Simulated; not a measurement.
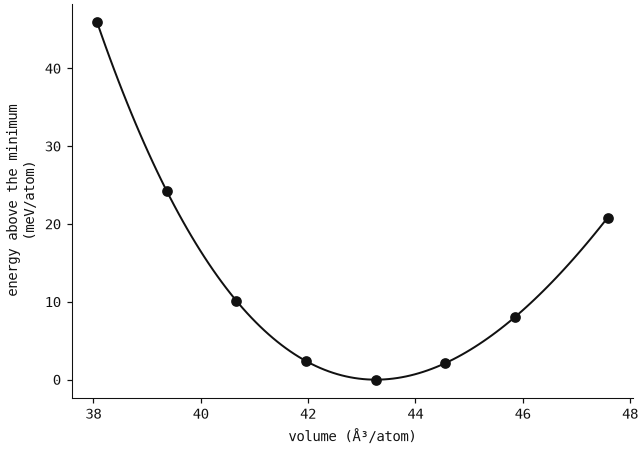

The picture above shows the energy above the minimum against volume.

Computed with an electronic-structure code: third-order Birch-Murnaghan fit to density functional energies at scaled volumes of the given relaxed cell, shape and atoms relaxed at each volume (as far as symmetry leaves them free); energies count from the fitted minimum; plane waves with PAW datasets, Γ-centred k mesh. Level: PBE, no spin polarisation.

**For which of these solids was it computed?**
A. Mg₂TiO₄, P4_122 (No. 91)
B. CsPbBr₃, Pm-3m (No. 221)
C. InF₃, R-3c (No. 167)

B, CsPbBr₃: energy above the minimum from 0.0 meV/atom to 46.0 meV/atom, V0 43.26 Å³/atom, B0 18.5 GPa. The others give: InF₃, energy above the minimum from 0.0 meV/atom to 13.3 meV/atom, V0 16.4 Å³/atom, B0 14.1 GPa; Mg₂TiO₄, energy above the minimum from 0.0 meV/atom to 89.9 meV/atom, V0 11.02 Å³/atom, B0 145 GPa.

Timing: 24 of the runs behind this (inputs of 5 to 28 atoms) took 1.8 s to 1.8 min of wall time each (median 30 s), on 1 to 4 threads of various AMD EPYC, Arm Neoverse and Intel Xeon processors. The hosts were shared with other jobs. The program was a development build.
